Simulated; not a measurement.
Hf3N4

Input file:

```
crystal:
  lattice:
    - [-3.3505, 3.3505, 3.3505]
    - [3.3505, -3.3505, 3.3505]
    - [3.3505, 3.3505, -3.3505]
  atoms:
    - { symbol: Hf, position: [0.25, 0.625, 0.375] }
    - { symbol: Hf, position: [0.375, 0.25, 0.625] }
    - { symbol: Hf, position: [0.75, 0.875, 0.125] }
    - { symbol: Hf, position: [0.125, 0.75, 0.875] }
    - { symbol: Hf, position: [0.625, 0.375, 0.25] }
    - { symbol: Hf, position: [0.875, 0.125, 0.75] }
    - { symbol: "N", position: [0.126, 0.126, 0.126] }
    - { symbol: "N", position: [0.874, 0.5, 0.0] }
    - { symbol: "N", position: [0.5, 0.0, 0.374] }
    - { symbol: "N", position: [0.0, 0.874, 0.5] }
    - { symbol: "N", position: [0.374, 0.5, 0.0] }
    - { symbol: "N", position: [0.626, 0.626, 0.626] }
    - { symbol: "N", position: [0.0, 0.374, 0.5] }
    - { symbol: "N", position: [0.5, 0.0, 0.874] }
kpoints:
  mp_grid: { grid: [6, 6, 6] }
scf:
  occupations: { method: fermi_dirac, width: 0.02 }
hamiltonian:
  xc: pbe
  pseudopotentials: { kind: paw, frozen_core: stored }
output:
  forces: true
  stress: true
  populations: true
  efg: { quadrupole_moments_barn: { Hf: 3.365, "N": 0.02044 } }
  write_density: true
  write_potential: true
  elf: true
  volumetric_format: npy
```

Run with:

```sh
dft run input.yaml --threads 4 --pin off --max-ram 8192MiB --backend cpu --events-out ev --progress --plain --runs-dir out
```

Below, planes, directions and counts refer to the conventional cell (a = 6.70 Å, b = 6.70 Å, c = 6.70 Å, α = 90.00°, β = 90.00°, γ = 90.00°).

Space group I-43d; not relaxed (largest force 0.3 eV/Å); computed pressure about 7 GPa in this cell.

The calculation used DFT, PBE, plane-wave PAW, default files, scalar-relativistic, frozen cores.

What will maps of the valence pseudo-density and electron localisation function show?

Hf–N (2.18 Å): ρ is about 0.66 e/Å³ halfway; the ELF peaks at about 0.80 in the valence shell of N, 0.7 Å from its nucleus, and drops to about 0.20 between the two atoms: no localised pair shows between them.

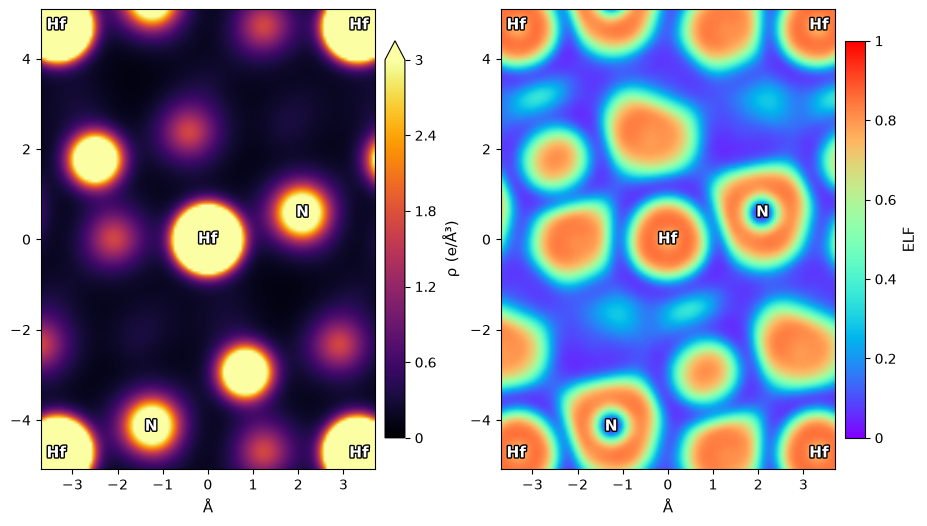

Computed valence pseudo-density and electron localisation function on the (110) plane of the conventional cell, in this order. Atoms just off the plane (Hf, 0.6 Å away and N, 0.6 Å away) can leave unmarked features too.

In a PAW calculation such maps are meaningful between the atoms, not at the nuclei.

The run behind this (14 atoms in its input) took 6.6 s of wall time on 4 threads of AMD EPYC 9R14 (Zen 4), with a peak memory of 0.79 GiB. The host was shared, and the program was a development build.
